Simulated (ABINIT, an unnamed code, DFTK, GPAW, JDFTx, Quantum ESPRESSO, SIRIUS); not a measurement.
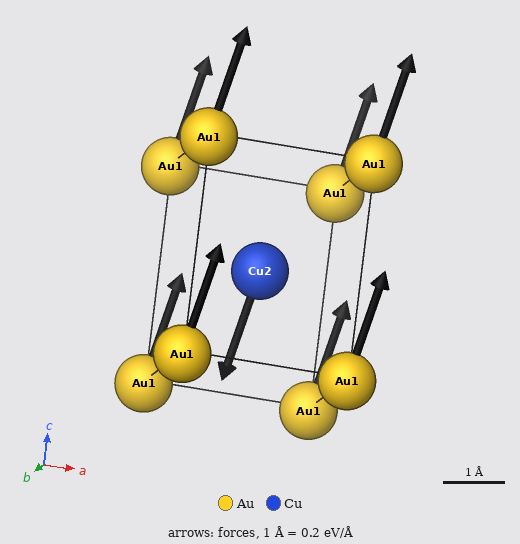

CuAu (2 atoms) with its atoms moved off their places at random, by some hundredths of an ångström. The arrows are the forces from unnamed-code LAPW (all-electron). The parent cell is a structure as deposited in the Crystallography Open Database.

```
Au Cu
1.0
     2.81075    0.00000    0.00000
     0.00000    2.81075    0.00000
     0.00000    0.00000    3.68500
Au Cu
1 1
Direct
  0.99294 0.00315 0.98443
  0.49656 0.48971 0.49476
```

The same cell was run in eight programs or potential sets. Alike in all runs: functional PBE; k mesh 9 × 9 × 7 on the run's cell of 2 atoms; occupations fermi-dirac, width 0.05 eV; no spin polarisation; no spin-orbit coupling. The table gives the Cartesian components of the force on Au1; with the net force removed, that on Cu2 is equal and opposite.

| program | Fx on Au1 (eV/Å) | Fy on Au1 (eV/Å) | Fz on Au1 (eV/Å) |
| --- | --- | --- | --- |
| unnamed-code LAPW (all-electron) | 0.036 | -0.135 | 0.271 |
| GPAW (PAW data 1.2.1) | 0.039 | -0.143 | 0.288 |
| DFTK (PseudoDojo 0.4.1 standard) | 0.036 | -0.134 | 0.271 |
| unnamed code (unnamed-code PAW) | 0.036 | -0.135 | 0.271 |
| Quantum ESPRESSO (SSSP 1.3 efficiency) | 0.036 | -0.134 | 0.271 |
| JDFTx (PseudoDojo 0.5 standard) | ? | ? | ? |
| ABINIT (JTH PAW PBE v2.0) | 0.038 | -0.137 | 0.275 |
| SIRIUS (PseudoDojo 0.4.1 standard) | 0.036 | -0.134 | 0.274 |

**Estimate the row of JDFTx (PseudoDojo 0.5 standard).**

(0.037, -0.135, 0.275) eV/Å on Au1. The medians of the other rows are 0.036, -0.135, 0.271 eV/Å.

**How well do the programs agree?**

The size of the force spans 0.304 to 0.324 eV/Å. Against the median force vectors, the rows deviate by 0.002 eV/Å rms as a rule, and GPAW (PAW data 1.2.1) most, by 0.018 eV/Å. With one functional throughout, the spread comes from potentials, basis sets and numerical settings. Deviations count direction as well as size.

Wall-clock times with 2 atoms in the input: PBE single point in the unnamed code (2 runs), 8.4 s to 3.5 min each on 1 to 2 threads. Each time covers all that its run computed. The hosts were shared with other jobs. The unnamed code was a development build. The version of Quantum ESPRESSO was 7.5.
